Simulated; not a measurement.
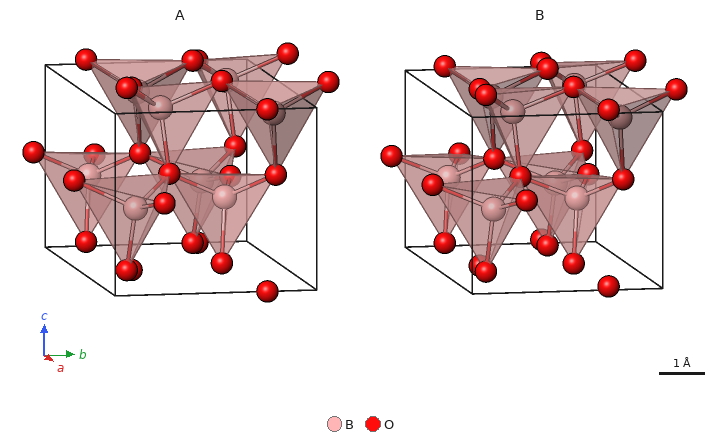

Two geometries of crystalline B$_{2}$O$_{3}$ (set up in Cmc2_1): one is the relaxed structure, the other was perturbed away from it. A polyhedral model of the conventional cell (2 times the calculation's cell), seen slightly off an axis. Lengths and directions refer to the drawn axes.

Method: DFT PBEsol, scalar-relativistic, plane waves, PAW. Settings: plane-wave cutoff 420 eV; k-point mesh 6 × 6 × 6; occupations gaussian; smearing width 0.02 eV; no spin polarisation.

**Which is the distorted one, and what does the distortion cost?**

Structure B is the perturbed one. The volume is changed by −12.0 %. The cell's shape and the atoms are relaxed at that volume. It costs 61.0 meV per atom. The pressure goes from 0.0 to 23.6 GPa. The drawn cell changes as follows: a 7.826 → 7.522 Å (−3.9 %), b 4.624 → 4.368 Å (−5.5 %), c 4.134 → 4.008 Å (−3.1 %); the volume changes by −12.0 %. The largest moves relative to the cell, 0.19 Å, are those of O atoms. Largest moves by element: O 0.19 Å, B 0.05 Å. Near-neighbour distances before and after: B–O 1.514 → 1.478 Å, B–O 1.497 → 1.472 Å, B–O 1.381 → 1.366 Å. The space group stays Cmc2_1 (No. 36).

Wall-clock times with 10 atoms in the input: PBEsol fixed-volume relaxation, 53 s; PBEsol single point, 2.1 min. They ran on 2 threads of Intel Xeon Platinum 8259CL (Skylake/Cascade Lake). Each time covers all that its run computed. The hosts were shared with other jobs. The program was a development build.
